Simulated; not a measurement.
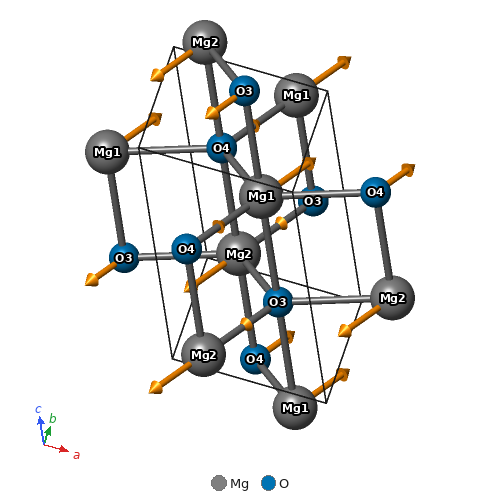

The system is MgO (P6_3/mmc, No. 194; 4 atoms in the cell); the picture shows the reference structure; orange arrows give the pattern of the mode. The energy is mapped over a normal mode and a strain (zone-centre modes of the 4-atom cell of this scan) (x along [1 0 0], y along [1 2 0], z along [0 0 1] of the conventional cell). The first coordinate is: amplitude of mode 5 (288 cm⁻¹), largest displacement in the unstrained cell; the second: strain +e along z and -e/2 along x and y. Nothing is relaxed (the pattern is fixed in fractional coordinates). The scan uses an 11 × 7 grid. Points are written as (first, second). Energies are in meV per cell, from the lowest grid point. The calculation used DFT PBEsol, scalar-relativistic, plane waves, PAW. Settings: cutoff 520 eV, k-mesh 9×9×6 in the order of the run's cell vectors, gaussian smearing 0.05 eV, no spin polarisation.

Its coordinates:

```xyz
4
Lattice="3.4948 0.0000 0.0000 -1.7474 3.0266 0.0000 0.0000 0.0000 4.1947" Properties=species:S:1:pos:R:3 pbc="T T T"
Mg    1.7474    1.0089    3.1460
Mg    0.0000    2.0177    1.0487
O     1.7474    1.0089    1.0487
O     0.0000    2.0177    3.1460
```

Range: amplitude of mode 5 (288 cm⁻¹), largest displacement in the unstrained cell from −0.122 to 0.122 Å; strain +e along z and -e/2 along x and y from −7.00 to 7.00 %.

Question: What will the energy surface look like?

Answer: The lowest grid point is at (0.000 Å, 0.00 %). No other kind of well shows on this grid. The highest grid point, (−0.122 Å, −7.00 %), lies 399 meV above the lowest. The gap on the k-mesh is 3.3 eV at the lowest point and runs from 3.1 to 3.4 eV over the map.

| second ↓, first → | −0.122 | −0.098 | −0.073 | −0.049 | −0.024 | 0.000 | 0.024 | 0.049 | 0.073 | 0.098 | 0.122 |
| --- | --- | --- | --- | --- | --- | --- | --- | --- | --- | --- | --- |
| 7.00 | 281 | 235 | 200 | 174 | 160 | 155 | 160 | 174 | 197 | 229 | 270 |
| 4.67 | 208 | 158 | 119 | 92 | 76 | 71 | 76 | 91 | 117 | 151 | 195 |
| 2.33 | 166 | 112 | 70 | 41 | 24 | 18 | 24 | 40 | 67 | 104 | 151 |
| 0.00 | 158 | 100 | 56 | 25 | 6 | 0 | 6 | 23 | 52 | 92 | 141 |
| −2.33 | 188 | 127 | 80 | 47 | 28 | 21 | 27 | 46 | 76 | 117 | 170 |
| −4.67 | 265 | 201 | 152 | 117 | 97 | 91 | 97 | 116 | 147 | 190 | 244 |
| −7.00 | 399 | 333 | 283 | 247 | 227 | 220 | 227 | 246 | 277 | 321 | 375 |

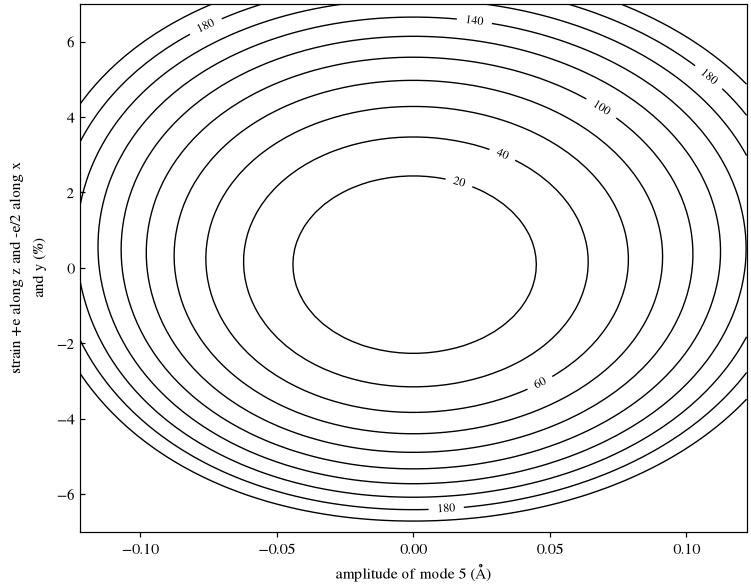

Drawn: contour lines labelled in meV (none above 200). Between grid points the surface is interpolated.

Each point was launched as `dft run input.yaml --threads 1 --pin off --max-ram 2048MiB --backend cpu --events-out ev --progress --plain --runs-dir out`. Time for the 77 points that were run: 2.8 min on 1 thread of AMD EPYC 9R45 96-Core Processor (Zen 5), with other jobs on the host.

PAW datasets: the set soft_1.
